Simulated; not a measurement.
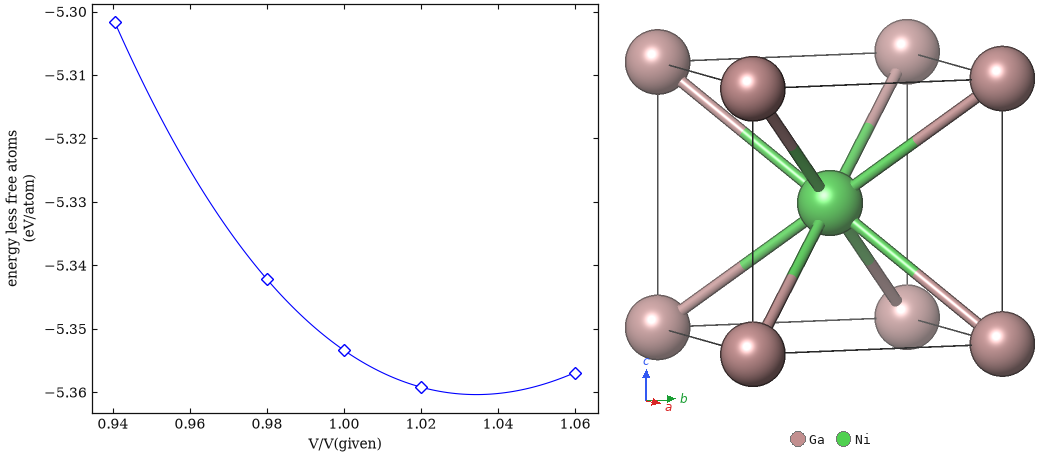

Plotted: energy less free atoms against V/V(given) for GaNi, space group Pm-3m (No. 221). The conventional cell is drawn beside the plot.

Starting cell:
```xyz
2
Lattice="2.8860 0.0000 0.0000 0.0000 2.8860 0.0000 0.0000 0.0000 2.8860" Properties=species:S:1:pos:R:3 pbc="T T T"
Ga    0.0000    0.0000    0.0000
Ni    1.4430    1.4430    1.4430
```

Calculation: periodic Kohn-Sham DFT of a crystal at fixed atoms, scaled to the stated factor times the given cell; pressure positive in compression, energy less spherical unpolarised free atoms. Level: PBE, collinear spin. The state reached is without moments.

| setting | value |
| --- | --- |
| method | all-electron LAPW |
| relativity | scalar |
| k mesh | 14×14×14 |
| occupations | Fermi–Dirac |
| smearing width | 0.08 eV |
| basis error target | 0.25 (meV/atom) |
| nucleus | Gaussian |

V(given) is 12.02 Å³/atom.

From this curve and the settings, what does the calculation give for the pressure at the same points?

The pressure falls from 18.3 GPa at V/V(given) 0.941 to −3.5 GPa at 1.060, and changes sign near 1.035.

```tsv
V/V(given)	pressure (GPa)
0.941	18.3
0.980	9.4
1.000	5.6
1.020	2.2
1.060	-3.5
```

Keep in mind: the moment on Ni can depend on the start.

Cost: 5 timed runs behind this (inputs of 2 atoms) took 41 to 55 s of wall time each (median 44 s), on one thread (processor not recorded). Launch command: `dft run input.yaml --threads 1 --pin off --max-ram 3072MiB --backend cpu --events-out ev --progress --plain --runs-dir out`. The program was a development build.
